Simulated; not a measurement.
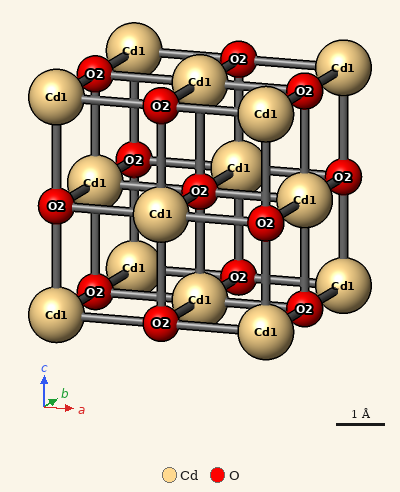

The input geometry of the first run (ball-and-stick view of the cell 4 times as large as that of the calculation, set on its symmetry axes, seen slightly off an axis; atoms are numbered from 1 in the order of the input). Near neighbours in the crystal (not all of them lie inside the picture): Cd has 6 O at 2.33 Å; O has 6 Cd at 2.33 Å.

# Two runs on CdO

System: CdO (2 atoms in the cell).
Method of the first run: DFT LDA, scalar-relativistic, plane waves, PAW, no spin polarisation.

The structure derives from an entry of the Crystallography Open Database. Text and figures count atoms from 1; the logs count them from 0 in places.

**The input, the first run**
```yaml
crystal:
  lattice:
    - [0.0, 2.3258660565, 2.3258660565]
    - [2.3258660565, 0.0, 2.3258660565]
    - [2.3258660565, 2.3258660565, 0.0]
  atoms:
    - { symbol: Cd, position: [0.0, 0.0, 0.0] }
    - { symbol: O, position: [0.5, 0.5, 0.5] }
basis:
  ecutwfc: 420
kpoints:
  mp_grid: { grid: [16, 16, 16] }
hamiltonian:
  xc: lda
scf:
  occupations: { method: gaussian, width: 0.1 }
output:
  forces: true
  stress: true
  eigenvalues: true
  populations: true
```

Command:
```bash
dft run input.yaml --threads 1 --pin off --max-ram 1331MiB --backend cpu --events-out ev --progress --plain --runs-dir out
```

Hardware: 1 thread of an x86-64 CPU, shared host.

**Output, shortened to warnings, some set-up lines, iterations and results (the first run)**
```
Basis set: ecut = 420 eV, 531 PW (Γ)
Symmetry: 48 space group operations
k-points: 145 of 4096
Initial density: superposition of atomic densities (neutral atoms: chi_scale 0, normalization atom), corrected by the library's trained network
[...]
SCF iter   1: F=—  HF=-8672.759021 eV  |F-HF|=—  |Δ(HF+E_count)|=         —  Δρ=1.93e-2  dr2=8.05e-2  ethr=1.77e-3  ⟨swp⟩=4.6  Hψ=10612  notcnv=0
SCF iter   2: F=—  HF=-8672.738880 eV  |F-HF|=—  |Δ(HF+E_count)|=   2.01e-2  Δρ=6.28e-3  dr2=1.02e-2  ethr=3.09e-4  ⟨swp⟩=2.9  Hψ=5070  notcnv=0
SCF iter   3: F=—  HF=-8672.736461 eV  |F-HF|=—  |Δ(HF+E_count)|=   2.42e-3  Δρ=1.54e-3  dr2=3.97e-4  ethr=3.93e-5  ⟨swp⟩=2.0  Hψ=2761  notcnv=0
SCF iter   4: F=—  HF=-8672.736322 eV  |F-HF|=—  |Δ(HF+E_count)|=   1.39e-4  Δρ=3.99e-4  dr2=1.33e-5  ethr=1.53e-6  ⟨swp⟩=2.9  Hψ=4736  notcnv=0
SCF iter   5: F=—  HF=-8672.736330 eV  |F-HF|=—  |Δ(HF+E_count)|=   7.69e-6  Δρ=2.27e-5  dr2=7.00e-8  ethr=5.12e-8  ⟨swp⟩=2.0  Hψ=2801  notcnv=0
SCF iter   6: F=-8672.736330 eV  HF=-8672.736330 eV  |F-HF|=5.04e-10  |Δ(HF+E_count)|=   4.07e-9  Δρ=3.36e-6  dr2=1.45e-9  ethr=2.69e-10  ⟨swp⟩=2.0  Hψ=8674  notcnv=0
SCF 1 converged in 6 iterations: F = -8672.736330 eV  dr2 = 1.45e-9
SCF converged after 6 iterations
Free energy (F): -8672.736330 eV
Harris-Foulkes:  -8672.736330 eV  (|F-HF|=5.04e-10)
Internal energy: -8672.735792 eV  (E = F + TS)
E sigma→0 (E₀):  -8672.736061 eV
Entropy (-TS):   -0.000538 eV (-0.269 meV/atom)
Fermi energy:    12.994756 eV
--- Per-component energies (eV) ---
  E_band       = -345.712557
  E_kinetic    = 679.325234
  E_local      = -2983.717504  (includes V_loc(G=0)·N_el)
  E_nonlocal   = 93.103647
  E_hartree    = 1380.423785
  E_xc         = -247.824376
  E_vxc        = -314.373779  (∫ρ·V_xc dr)
  E_paw        = -4096.117594  (= ΣΔE_a)
  E_vpaw       = -580.902408  (= ΣTr[D̂ρ^β])
  E_aug_tail   = 0.002459  (compensation charges beyond the density's cutoff)
  E_ewald      = -3498.794932
  E_core_change = 0.863490  (= ΣΔE_core)
  E_smearing   = -0.000538  (= −TS)
  E_closure    = 0.000000  (closes the sum)
  Σ components = -8672.736330   (vs F -8672.736330, Δ=0.00e0)
--- Forces (eV/Å), atoms counted from 1 ---
  atom   1  Cd    -0.00000000     0.00000000     0.00000000
  atom   2  O      0.00000000    -0.00000000     0.00000000
  max |Σ_I F_I| component: 1.49e-29 eV/Å
--- Stress (GPa, compression-positive) ---
       -1.790136      -0.000000      -0.000000
       -0.000000      -1.790136      -0.000000
       -0.000000      -0.000000      -1.790136
  P = ⅓ Tr σ = -1.7901 GPa (-17.901 kbar)
--- Löwdin populations: 2 sites ---
  site symbol       q [e]
     0     Cd     18.6563
     1      O      7.1555
  spilling = 0.007237 (of n_electrons = 26.000000)
```

For the second run the input was changed thus:
```diff
+  max_iter: 75
-  populations: true
+magnetization:
+  spin_polarized: true
+  initial_magnetization: 1
```

What does this change do to the results?

The energy is the same within 0.01 meV per atom. With spin allowed, the absolute moment of the cell comes to 0.00 μB. The SCF takes 14 iterations against 6. The two runs start from different initial densities, which also moves the count.

**Output, shortened to warnings, some set-up lines, iterations and results (the second run)**
```
WARN: the starting moments were not kept: the SCF closed with an absolute magnetisation of 2.1e-6 μB, where they sum to 1 μB in size (2 sites). That is at most 0.1 of that sum. Measured as dr2_m measures the in/out step, that magnetisation stands 2.0e-12 eV from none, at or under the dr2_threshold of 1.0e-7 eV: it is no larger than a step whose dr2_m would equal this threshold. The system may …
Basis set: ecut = 420 eV, 531 PW (Γ)
Symmetry: 48 space group operations
k-points: 145 of 4096
Initial density: superposition of atomic densities (chi_scale 0.1, normalization cell, long waves kept (reshape's long-wave potential 0.00 eV rms))
[...]
SCF iter   1: F=—  HF=-8671.376781 eV  |F-HF|=—  |Δ(HF+E_count)|=         —  Δρ=7.99e-2 (↑2.99e-2 ↓7.99e-2)  dr2=2.46e0  dr2_m=1.95e-1  M=1.000 μB ∫|m|=1.000 μB  β_m=1.00  …
SCF iter   2: F=—  HF=-8672.655058 eV  |F-HF|=—  |Δ(HF+E_count)|=         —  Δρ=5.04e-2 (↑5.04e-2 ↓4.38e-2)  dr2=3.96e-1  dr2_m=3.91e-1  M=0.012 μB ∫|m|=0.151 μB  β_m=0.30  …
SCF iter   3: F=—  HF=-8672.676072 eV  |F-HF|=—  |Δ(HF+E_count)|=   2.10e-2  Δρ=3.50e-2 (↑3.50e-2 ↓3.28e-2)  dr2=1.69e-1  dr2_m=2.14e-1  M=0.008 μB ∫|m|=0.118 μB  β_m=0.30  …
SCF iter   4: F=—  HF=-8672.686701 eV  |F-HF|=—  |Δ(HF+E_count)|=   1.06e-2  Δρ=2.40e-2 (↑2.23e-2 ↓2.40e-2)  dr2=1.93e-2  dr2_m=1.16e-1  M=0.007 μB ∫|m|=0.092 μB  β_m=0.30  …
SCF iter   5: F=—  HF=-8672.708760 eV  |F-HF|=—  |Δ(HF+E_count)|=   2.21e-2  Δρ=1.73e-2 (↑1.73e-2 ↓1.62e-2)  dr2=2.86e-3  dr2_m=6.37e-2  M=0.007 μB ∫|m|=0.073 μB  β_m=0.30  …
[... 5 lines ...]
SCF iter  11: F=—  HF=-8672.736330 eV  |F-HF|=—  |Δ(HF+E_count)|=   2.87e-6  Δρ=4.68e-5 (↑4.68e-5 ↓3.80e-5)  dr2=1.22e-6  dr2_m=1.02e-8  M=0.000 μB ∫|m|=0.000 μB  β_m=0.75  …
SCF iter  12: F=—  HF=-8672.736330 eV  |F-HF|=—  |Δ(HF+E_count)|=   2.85e-7  Δρ=6.72e-6 (↑6.37e-6 ↓6.72e-6)  dr2=3.45e-8  dr2_m=1.85e-9  M=-0.000 μB ∫|m|=0.000 μB  β_m=0.87  …
SCF iter  13: F=—  HF=-8672.736330 eV  |F-HF|=—  |Δ(HF+E_count)|=   5.38e-9  Δρ=1.48e-6 (↑1.41e-6 ↓1.48e-6)  dr2=1.54e-9  dr2_m=3.52e-11  M=-0.000 μB ∫|m|=0.000 μB  β_m=0.94  …
SCF iter  14: F=-8672.736330 eV  HF=-8672.736330 eV  |F-HF|=6.55e-11  |Δ(HF+E_count)|=  3.57e-10  Δρ=5.53e-7 (↑5.53e-7 ↓2.83e-7)  dr2=1.04e-10  dr2_m=9.89e-12  M=-0.000 μB …
SCF 1 converged in 14 iterations: F = -8672.736330 eV  dr2 = 1.04e-10
WARN: the starting moments were not kept: the SCF closed with an absolute magnetisation of 2.1e-6 μB, where they sum to 1 μB in size (2 sites). That is at most 0.1 of that sum. Measured as dr2_m measures the in/out step, that magnetisation stands 2.0e-12 eV from none, at or under the dr2_threshold …
SCF converged after 14 iterations
Magnetization: -0.0000 μB (13.0000 up, 13.0000 down)
Absolute magnetization: 0.0000 μB (∫|ρ↑−ρ↓|, with the PAW one-centre terms)
Spin contamination: 0.0000 ħ² per cell (⟨S²⟩ above its minimum at these occupations)
Per-site moments (μB) at R_I (Å): [(-8.452218870931182e-8, 0.95941974830625), (-8.598163253565513e-7, 0.95941974830625)]
Free energy (F): -8672.736330 eV
Harris-Foulkes:  -8672.736330 eV  (|F-HF|=6.55e-11)
Internal energy: -8672.735792 eV  (E = F + TS)
E sigma→0 (E₀):  -8672.736061 eV
Entropy (-TS):   -0.000538 eV (-0.269 meV/atom)
Fermi energy:    12.994753 eV
--- Per-component energies (eV) ---
  E_band       = -345.713657
  E_kinetic    = 679.325083
  E_local      = -2983.718949  (includes V_loc(G=0)·N_el)
  E_nonlocal   = 93.104061
  E_hartree    = 1380.425163
  E_xc         = -247.824291
  E_vxc        = -314.373668  (∫ρ·V_xc dr)
  E_paw        = -4096.117875  (= ΣΔE_a)
  E_vpaw       = -580.902265  (= ΣTr[D̂ρ^β])
[...]
```

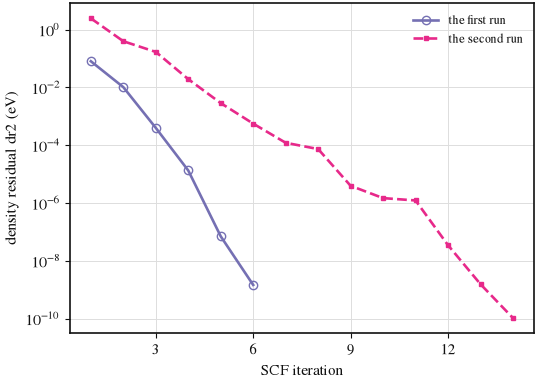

Convergence of the two runs: density residual dr2 against the SCF iteration. The first run takes 6 iterations in all, and the second run takes 14.

**The two runs side by side**

| quantity | the first run | the second run |
| --- | --- | --- |
| outcome | converged | converged |
| free energy per atom (eV) | −4336.3682 | −4336.3682 |
| gap on the mesh (eV) | 0.00 | 0.00 |
| pressure (GPa) | −1.79 | −1.79 |
| largest force (eV/Å) | 0.000 | 0.000 |
| SCF iterations | 6 | 14 |
| irreducible k-points | 145 | 145 |
| plane waves at Γ | 531 | 531 |
| net moment of the cell (μB) | – | 0.00 |
| absolute moment of the cell (μB) | – | 0.00 |
| wall time (shared host) | 8 s | 19 s |

For the second run: The input was spoiled on purpose: a spin that needn't suit the system (`magnetization`). It hardly changed the energy here: the run converged to that of the sound run within 1 meV per atom. Warnings: starting moments were lost or changed.
